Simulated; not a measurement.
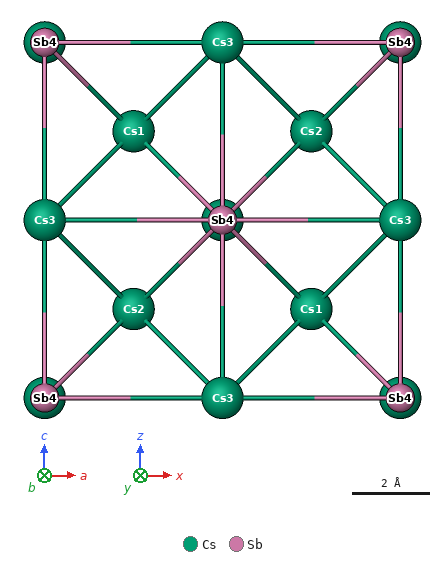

A scan of crystalline Cs3Sb (Fm-3m): the ratio of the cell's length along z to its lengths across, counted as 1 for the reference, is changed at fixed volume (a tetragonal or Bain path), with the atoms kept at their fractional coordinates. x, y and z are the Cartesian axes of the input. The picture shows the reference cell. Style: ball-and-stick. Shown: the conventional cell (4 times the calculation's cell), along the b axis. Lengths and directions refer to the drawn axes.

Level of theory: DFT PBEsol, scalar-relativistic, plane waves, PAW. Settings: plane-wave cutoff 420 eV; k-point mesh 6 × 6 × 6; occupations gaussian; smearing width 0.05 eV; no spin polarisation. Energies (free energies at the smearing named) are counted from the cell as listed in its source, which wasn't relaxed.

Input file:
```yaml
crystal:
  lattice:
    - [0.0, 4.6227803162, 4.6227803162]
    - [4.6227803162, 0.0, 4.6227803162]
    - [4.6227803162, 4.6227803162, 0.0]
  atoms:
    - { symbol: Cs, position: [0.75, 0.75, 0.75] }
    - { symbol: Cs, position: [0.25, 0.25, 0.25] }
    - { symbol: Cs, position: [0.5, 0.5, 0.5] }
    - { symbol: Sb, position: [0.0, 0.0, 0.0] }
basis:
  ecutwfc: 420
kpoints:
  mp_grid: { grid: [6, 6, 6] }
hamiltonian:
  xc: pbesol
scf:
  occupations: { method: gaussian, width: 0.05 }
output:
  forces: true
  stress: true
  eigenvalues: true
```

Predict the energy profile (the relative ratio: 0.650, 0.707, 0.780, 0.850, 0.920, 0.960, 1.000, 1.100, 1.200, 1.300, 1.414, 1.500).

```csv
axial ratio over its reference value,energy change (meV/atom)
0.650,205.2
0.707,96.6
0.780,34.0
0.850,10.7
0.920,2.3
0.960,0.5
1.000,0.0
1.100,2.6
1.200,10.5
1.300,25.5
1.414,54.2
1.500,85.6
```

Of the computed points the lowest is at the relative ratio 1.00, 0.0 meV/atom. The end points stand at 205.2 meV/atom (0.65) and 85.6 meV/atom (1.50). The unrelaxed reference is under a pressure of −0.7 GPa. The distortion takes the space group from Fm-3m to I4/mmm. At the relative ratio 1.50 the cell of the drawing goes a 9.246 → 8.077 Å, b 9.246 → 8.077 Å, c 9.246 → 12.115 Å. The band gap on the mesh, 0.61 eV in the reference, closes at 0.65, 0.707, 1.30, 1.414, 1.50.

Cost: 12 of the runs behind this (PBEsol single point; inputs of 4 atoms) took 5.8 to 11 s of wall time each (median 9.9 s), on one thread (processor not recorded). The program was a development build.
